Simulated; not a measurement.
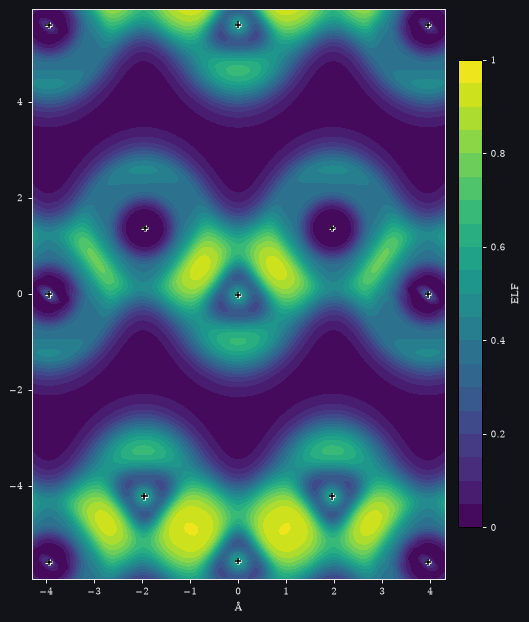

The electron localisation function on a plane through atoms (crosses mark nuclei in the plane).

The calculation used an electronic-structure code, DFT PBEsol, scalar-relativistic, plane waves, PAW.

Candidates:
A. HgTe, a = 6.51 Å, b = 6.51 Å, c = 6.51 Å, α = 90.00°, β = 90.00°, γ = 90.00°. Space group F-43m.
B. Si5Ge11, a = 13.69 Å, b = 7.91 Å, c = 7.91 Å, α = 90.00°, β = 125.25°, γ = 90.00°. Space group Cm; a generated structure, not necessarily the stable one.
C. ZnIn7Cu8Se16, a = 8.10 Å, b = 8.10 Å, c = 11.52 Å, α = 90.00°, β = 90.00°, γ = 90.00°. Space group P-4; a generated structure, not necessarily the stable one; computed without spin polarisation.

> Which system is this?

Candidate B: Si5Ge11 on the (101̄) plane of the conventional cell, which holds Ge and Si. Si–Si (2.38 Å): the ELF peaks at about 0.95 between the atoms; a shared electron pair. Si–Ge (2.40 Å): the ELF peaks at about 0.90 between the atoms, as expected for a shared electron pair.

Timing: 3 timed runs behind this (inputs of 2 to 32 atoms) took 59 s to 6.5 min of wall time each, on 2 to 8 threads of AMD EPYC 7R43 (Zen 3) or Intel Xeon at 2.7 GHz. The hosts were shared with other jobs. The program was a development build.
